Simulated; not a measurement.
MgSe: several calculations on one system

### A change

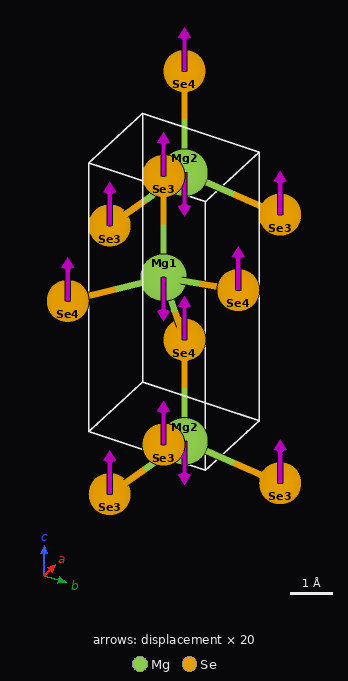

A symmetric starting cell of MgSe. The purple arrows show how the atoms are displaced (without the part that the change of the cell carries along), magnified 20 times. Besides, the cell is strained by −3.2 % along c and −0.2 % across it (volume −3.5 %). The picture is a ball-and-stick view of the cell of the calculation, seen from a free direction.

Level of theory: DFT PBEsol, scalar-relativistic, plane waves, PAW. (plane-wave cutoff 420 eV; k-point mesh 9 × 9 × 4; occupations gaussian; smearing width 0.02 eV; no spin polarisation)

Describe the displacements and the computed response.

Atoms are displaced by 0.06 Å relative to the cell: Mg1 0.06 Å along −c, Se3 0.06 Å along +c. No relaxation follows. The starting cell wasn't computed here and needn't be at equilibrium, so the pressure needn't be due to the change alone. The pressure is 1.4 GPa (not all of it need come from the change, since the unchanged cell can be under pressure at this level too). The principal stresses (compression positive) are 0.3 GPa along c and 1.9 GPa across it. The largest forces, 0.27 eV/Å, act on Mg1, Mg2, Se3 and Se4; on Mg1 it points along +c. The forces point straight back along the displacements (cosine −1.00). Some distances before and after: Mg–Se 2.576 → 2.528 to 2.614 Å. The space group stays P6_3mc (No. 186).

### A change

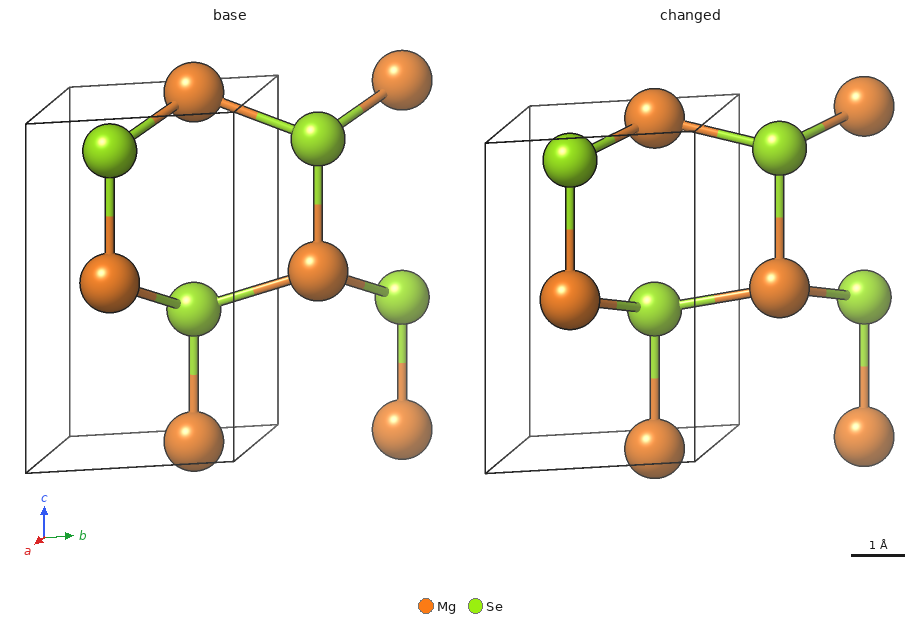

Left: a symmetric starting cell of MgSe. Right: the same structure after one change, at the same scale. The picture is a ball-and-stick view of the cell of the calculation, repeated 1 × 2 × 1 with one cell outlined, seen slightly off an axis.

Level of theory: DFT PBE, scalar-relativistic, plane waves, PAW. Set-up: plane-wave cutoff 420 eV; k-point mesh 9 × 9 × 4; occupations gaussian; smearing width 0.02 eV; no spin polarisation.

Which change leads from the left to the right?

Answer. The cell is strained by −5.4 % along c and +0.6 % across it (volume −4.3 %) and atoms are displaced by 0.14 Å relative to the cell. No relaxation follows. The starting cell wasn't computed here and needn't be at equilibrium, so the pressure needn't be due to the change alone.

What does the change do?

Answer. Near-neighbour distances before and after: Mg–Se 2.576 → 2.502 to 2.724 Å. The space group stays P6_3mc (No. 186). The pressure is 3.2 GPa (not all of it need come from the change, since the unchanged cell can be under pressure at this level too). The principal stresses (compression positive) are 0.2 GPa along c and 4.6 GPa across it. The largest forces, 0.51 eV/Å, act on Mg and Se. The forces point straight back along the displacements (cosine −1.00).

### Distortion

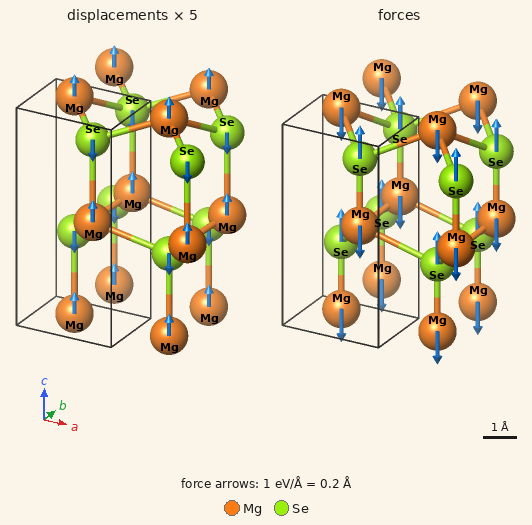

Left: a symmetric starting cell of MgSe, with blue arrows for the displacements applied to it (without the part that the change of the cell carries along). Right: the displaced structure with the computed forces. Besides, the cell is strained by −7.5 % along c and +1.5 % across it (volume −4.6 %). A ball-and-stick model of the cell of the calculation, repeated 2 × 2 × 1 with one cell outlined, seen slightly off an axis.

Method: DFT PBEsol, scalar-relativistic, plane waves, PAW. Settings: plane-wave cutoff 420 eV; k-point mesh 9 × 9 × 4; occupations gaussian; smearing width 0.02 eV; no spin polarisation.

**Describe the distortion and the response.**

Atoms are displaced by 0.14 Å relative to the cell. No relaxation follows. The starting cell wasn't computed here and needn't be at equilibrium, so the pressure needn't be due to the change alone. The pressure is 9.1 GPa (not all of it need come from the change, since the unchanged cell can be under pressure at this level too). The principal stresses (compression positive) are 33.2 GPa along c and −2.9 GPa across it. The largest forces, 5.2 eV/Å, act on Mg and Se. The forces point straight back along the displacements (cosine −1.00). Among the bonded contacts that change: Mg–Se 2.576 → 2.109 to 2.686 Å. The space group stays P6_3mc (No. 186).

### Distortion

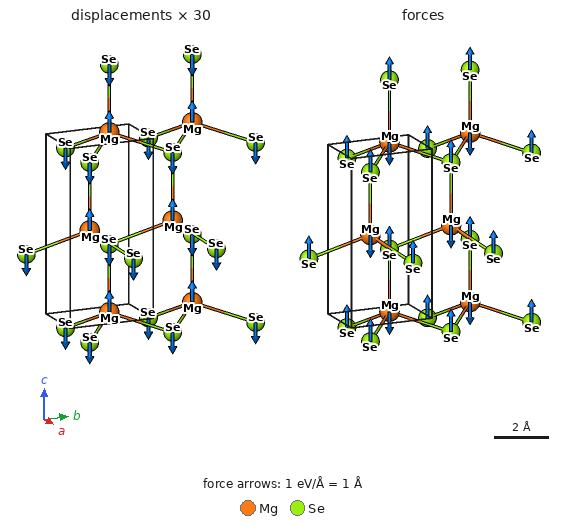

Left: a symmetric starting cell of MgSe, with blue arrows for the displacements applied to it (without the part that the change of the cell carries along). Right: the displaced structure with the computed forces. Besides, the cell is strained by −5.9 % along c and −2.9 % across it (volume −11.2 %). A ball-and-stick model of the cell of the calculation, repeated 1 × 2 × 1 with one cell outlined, seen slightly off an axis.

Level of theory: DFT PBEsol, scalar-relativistic, plane waves, PAW. (plane-wave cutoff 420 eV; k-point mesh 9 × 9 × 4; occupations gaussian; smearing width 0.02 eV; no spin polarisation)

> Describe the distortion and the response.

Atoms are displaced by 0.03 Å relative to the cell. No relaxation follows. The starting cell wasn't computed here and needn't be at equilibrium, so the pressure needn't be due to the change alone. The pressure is 7.2 GPa (not all of it need come from the change, since the unchanged cell can be under pressure at this level too). The principal stresses (compression positive) are 12.4 GPa along c and 4.6 GPa across it. The largest forces, 0.89 eV/Å, act on Mg and Se. Among the bonded contacts that change: Mg–Se 2.576 → 2.371 to 2.511 Å. The space group stays P6_3mc (No. 186). The forces point mostly back against the displacements (cosine −1.00).

### Scan

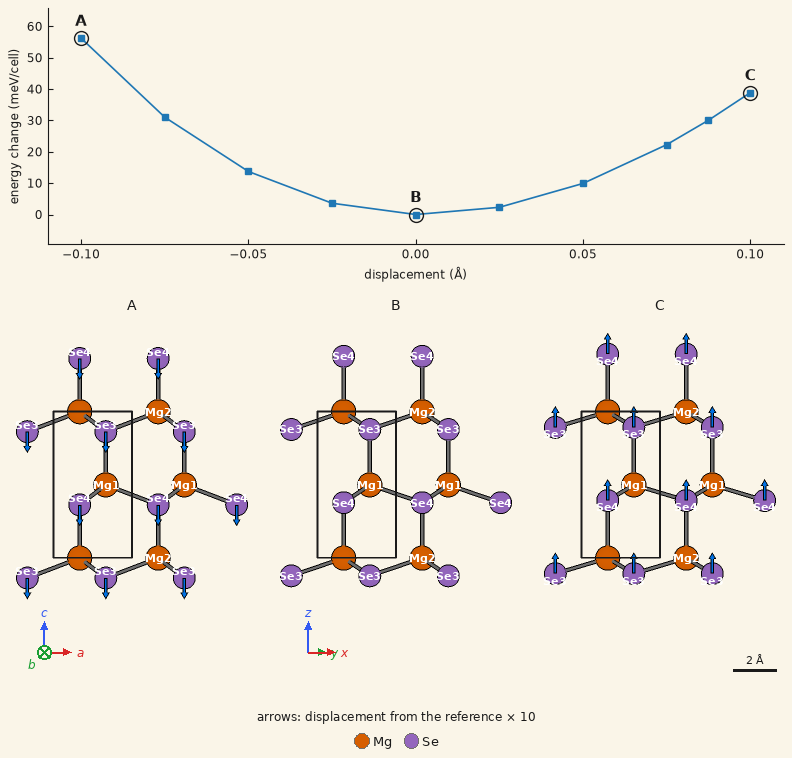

Energy scan for crystalline MgSe (P6_3mc), in which the whole Se sublattice is shifted rigidly, along Cartesian [0 0 1], all else fixed. The lettered frames are marked on the plot. The picture is a ball-and-stick view of the cell of the calculation, repeated 2 × 1 × 1 with one cell outlined, seen along the b axis. Blue arrows: displacements from the reference.

The calculation used DFT PBE, scalar-relativistic, plane waves, PAW. (plane-wave cutoff 420 eV; k-point mesh 6 × 6 × 4; occupations gaussian; smearing width 0.05 eV; no spin polarisation). Energies (free energies at the smearing named) are counted from the cell as listed in its source, which wasn't relaxed.

### What does the scan show?

The lowest computed point lies at the displacement 0.00 Å (0.0 meV/cell). At the ends of the scan the energy is 56.2 meV/cell (−0.10 Å) and 38.9 meV/cell (0.10 Å). A fit over the points gives a curvature at zero of about 9.5 eV/Å² per cell. The well is lopsided: at ±0.1000 Å the energy is 1.4 times higher on the negative side. At the highest point the shortest interatomic distance is 2.48 Å, against 2.57 Å in the reference. The distortion keeps the space group P6_3mc.

Wall-clock times with 4 atoms in the input, where recorded: PBE single point (11 runs), 2.5 to 8.1 s each; PBEsol single point (3 runs), 5.6 to 7.4 s each. They ran on one thread (processor not recorded). The times give a sense of scale, and aren't a controlled comparison. The program was a development build.
